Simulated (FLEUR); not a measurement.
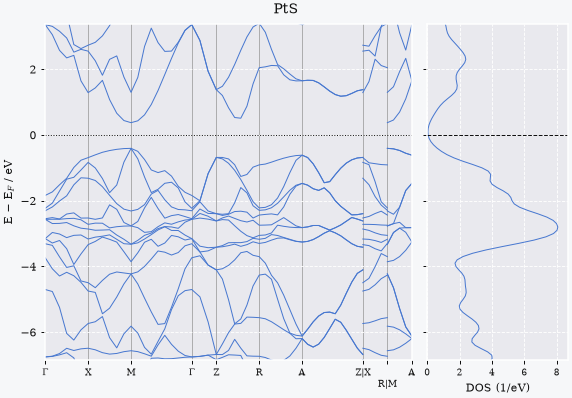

Band structure and density of states. Energies are counted from the Fermi level. The DOS curve is built from the levels of the k mesh with Gaussians 0.55 eV wide, which also blur the band edges; ripples of that width can come from the mesh.

**What lattice type does the k path imply?**

A primitive tetragonal lattice: the path Γ–X–M–Γ–Z–R–A–Z|X–R|M–A runs through the special points of its Brillouin zone.

Calculation on PtS, space group P4_2/mmc, 4 atoms in the cell; a = 3.494 Å, c = 6.116 Å (tetragonal axes).

Level of theory: r2SCAN, all-electron, no spin polarisation, no spin-orbit coupling, 8×8×5 k mesh; code FLEUR MaX-R8.1 (later development tree).

**Metal, semiconductor or insulator, and what is the gap?**

The bands leave a gap. The gap along this path is 0.78 eV and direct: both edges lie at M.

**Where is the tallest peak of the filled states in the window?**

Within the window shown, the tallest peak of the filled states lies 2.4 eV under the valence-band top, at about 8.1 states per eV and cell.

**How much do the top valence band and the lowest conduction band disperse along the path?**

The top valence band spans 1.6 eV and the lowest conduction band 3.0 eV.

The meta-GGA is that of a development version, with a GGA for the radial functions and cores and without core tails. Spin-orbit coupling is left out, which matters for Pt. LDA, GGA and most meta-GGA functionals understate gaps. The cell comes from a database of computed structures, and whether it is the stable form of this composition wasn't checked.

Run time: the r2SCAN band structure behind this (4 atoms in its input) needed 10 min of wall time on 4 MPI ranks of Arm Neoverse V2. The command was `inpgen -f crystal.txt -profile fastHighL; mpirun -n 4 fleur_MPI -pe_per_kpt 1; mpirun -n 4 fleur_MPI -pe_per_kpt 1 (bands)`. The host was shared with other jobs.
